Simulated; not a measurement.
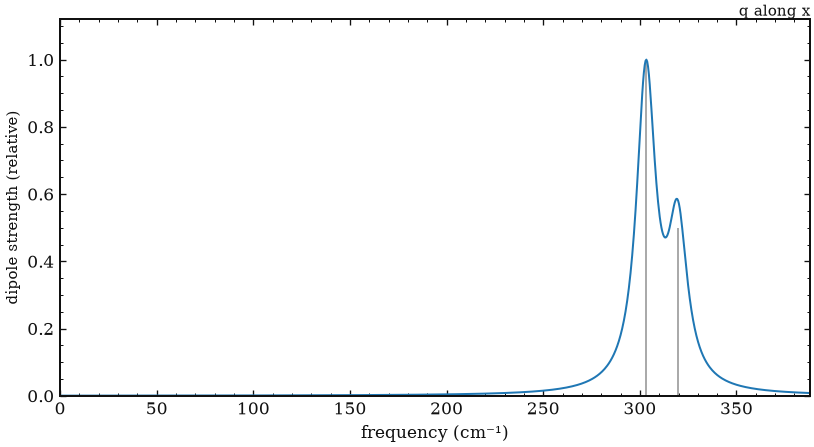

The figure shows the polar optical modes, transverse and longitudinal, approaching the zone centre along x for GaAs, space group F-43m (No. 216). Lines are broadened by Lorentzians of 12 cm⁻¹ full width; the spectrum is scaled to its strongest line.

Starting cell:
```
Ga As
1.0
     0.00000    2.71845    2.71845
     2.71845    0.00000    2.71845
     2.71845    2.71845    0.00000
Ga As
1 1
Cartesian
  0.0000 0.0000 0.0000
  4.0777 4.0777 4.0777
```

How it was computed, with an electronic-structure code: optical phonons of an insulator on the approach to the zone centre along x, y and z with the field of polar modes, imaginary frequencies are negative; plane waves with PAW datasets. Level: PBEsol, no spin polarisation.

- wave cutoff: 420 eV
- k mesh: 12×12×12
- occupations: fixed
- pressure: 11 GPa

Which of the stronger lines are transverse and which longitudinal?

The transverse (TO, twofold) lines lie at 303.2 and the longitudinal (LO) ones at 319.6 cm⁻¹, the same along x, y and z by the cubic symmetry.

Caveats: response not fully shown to be converged on the k mesh.

Cost: the PBEsol phonon run behind this needed 3.3 min on one thread of Arm Neoverse V1, with a peak memory of 1.4 GiB. The command was `dft run input.yaml --threads 1 --pin off --max-ram 3072MiB --backend cpu --events-out ev --progress --plain --runs-dir out`. The host was shared, so the time is rough. The program was a development build.
